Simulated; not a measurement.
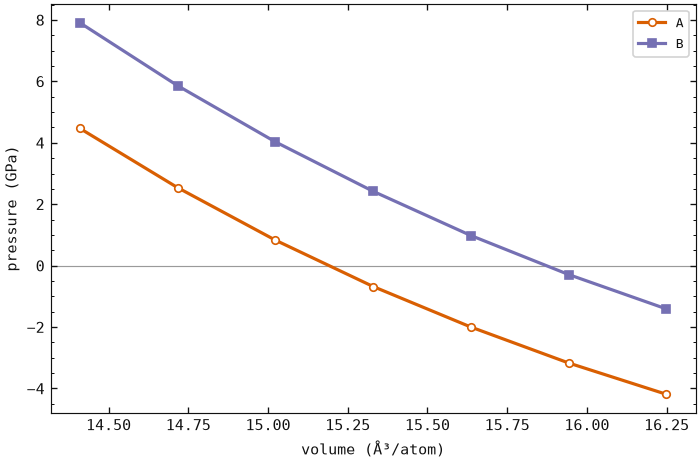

The figure shows the pressure against volume, with one curve for each functional, for Zn (space group P6_3/mmc). The labels are replaced by letters. In alphabetical order the cases are: PBE; RPBE.

Method: plane-wave DFT, no spin polarisation; energies at scaled volumes of the given cell, shape and fractions fixed, counted from the fit's minimum, third-order Birch-Murnaghan fit. All runs: no spin polarisation.

- k mesh: 11×11×6
- potentials: built-in PAW
- wave cutoff: 420 eV
- density cutoff: 1680 eV

**Which letter stands for which functional?**

A: PBE; B: RPBE.

Keep in mind: the functional was run on potentials made for another functional (RPBE); the atomic fractions, and in a volume scan the shape, are frozen while scaling, which makes layered, chain and framework solids too stiff.

Cost: 16 timed runs behind this (inputs of 2 atoms) needed 1.4 to 14 s of wall time each (median 1.8 s), on one thread of Arm Neoverse V1 or Intel Xeon at 2.3 GHz. The hosts were shared with other jobs. The program was a development build.
